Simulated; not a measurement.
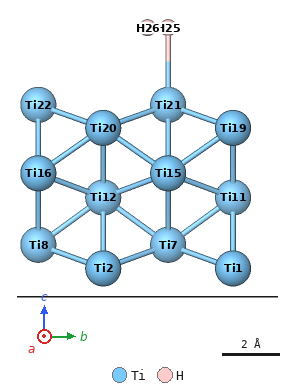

Starting structure of a slab of composition Ti$_{12}$H (cut from the P6_3/mmc phase). A ball-and-stick model of the cell of the calculation, outlined in the plane, without the vacuum (origin shifted), seen along the a axis.

Case: 1 H2 a cell, flat, over a top Ti site. The slab is the (1 0 0) face of Ti with H2 on it. 12 atoms are held fixed.

Theory: DFT PBE+D3(BJ), scalar-relativistic, plane waves, PAW.

The input:
```yaml
crystal:
  lattice:
    - [5.772929951, 0.0, 0.0]
    - [0.0, 9.1481646307, 0.0]
    - [0.0, 0.0, 23.8327546571]
  atoms:
    - { symbol: Ti, position: [0.5, 0.375, 0.3356724859] }
    - { symbol: Ti, position: [0.5, 0.875, 0.3356724859] }
    - { symbol: Ti, position: [0.0, 0.375, 0.3356724859] }
    - { symbol: Ti, position: [0.0, 0.875, 0.3356724859] }
    - { symbol: Ti, position: [0.75, 0.125, 0.3706349011] }
    - { symbol: Ti, position: [0.75, 0.625, 0.3706349011] }
    - { symbol: Ti, position: [0.25, 0.125, 0.3706349011] }
    - { symbol: Ti, position: [0.25, 0.625, 0.3706349011] }
    - { symbol: Ti, position: [0.75, 0.375, 0.4405597316] }
    - { symbol: Ti, position: [0.75, 0.875, 0.4405597316] }
    - { symbol: Ti, position: [0.25, 0.375, 0.4405597316] }
    - { symbol: Ti, position: [0.25, 0.875, 0.4405597316] }
    - { symbol: Ti, position: [0.0, 0.125, 0.476350761] }
    - { symbol: Ti, position: [0.0, 0.625, 0.476350761] }
    - { symbol: Ti, position: [0.5, 0.125, 0.476350761] }
    - { symbol: Ti, position: [0.5, 0.625, 0.476350761] }
    - { symbol: Ti, position: [0.0, 0.375, 0.5434323999] }
    - { symbol: Ti, position: [0.0, 0.875, 0.5434323999] }
    - { symbol: Ti, position: [0.5, 0.375, 0.5434323999] }
    - { symbol: Ti, position: [0.5, 0.875, 0.5434323999] }
    - { symbol: Ti, position: [0.25, 0.125, 0.5775606487] }
    - { symbol: Ti, position: [0.25, 0.625, 0.5775606487] }
    - { symbol: Ti, position: [0.75, 0.125, 0.5775606487] }
    - { symbol: Ti, position: [0.75, 0.625, 0.5775606487] }
    - { symbol: H, position: [0.25, 0.125, 0.6916892938] }
    - { symbol: H, position: [0.2180557631, 0.0455335379, 0.6916892938] }
basis:
  ecutwfc: 420
kpoints:
  mp_grid: { grid: [3, 2, 1] }
hamiltonian:
  xc: pbe
  dispersion: d3bj
scf:
  occupations: { method: gaussian, width: 0.1 }
output:
  forces: true
  eigenvalues: true
  write_density: true
  write_potential: true
  elf: true
  volumetric_format: npy
relax:
  adjacent_minimum: "off"
  f_tol: 0.04
  max_steps: 100
  constraints: [{ sites: [0, 1, 2, 3, 4, 5, 6, 7, 8, 9, 10, 11] }]
efield:
  axis: 3
  dipole_correction: true
  ramp_width: 0.04
```

Command:
```bash
dft run input.yaml --threads 4 --pin off --max-ram 10240MiB --backend cpu --events-out ev --progress --plain --runs-dir out
```

### Predict the outcome.

H26 moves most: 1.18 Å at 40° to the normal (−c side). Largest moves by element: H 1.18 Å, Ti 0.09 Å. The lattice vectors keep their values. Some distances before and after: Ti21–H26 2.822 → 1.923 Å, Ti21–H25 2.720 → 1.924 Å, Ti13–Ti23 2.811 → 2.927 Å, H25–H26 0.750 → 0.846 Å. New near contacts form: Ti21–H26 (2.82 → 1.92 Å). After 10 geometry steps the energy has fallen by 0.396 eV per cell of the calculation. The largest force component left free by the constraints goes from 0.37 to 0.039 eV/Å. The run took 4.8 min on 4 threads of Intel(R) Xeon(R) 6975P-C (Granite Rapids) (shared host), peak memory 3.3 GiB.

The end point in the same view:

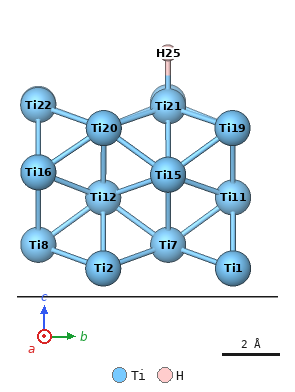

Limits of the set-up: the periodic images lie only 5.8 Å apart, so the values are limited by the cell's size.
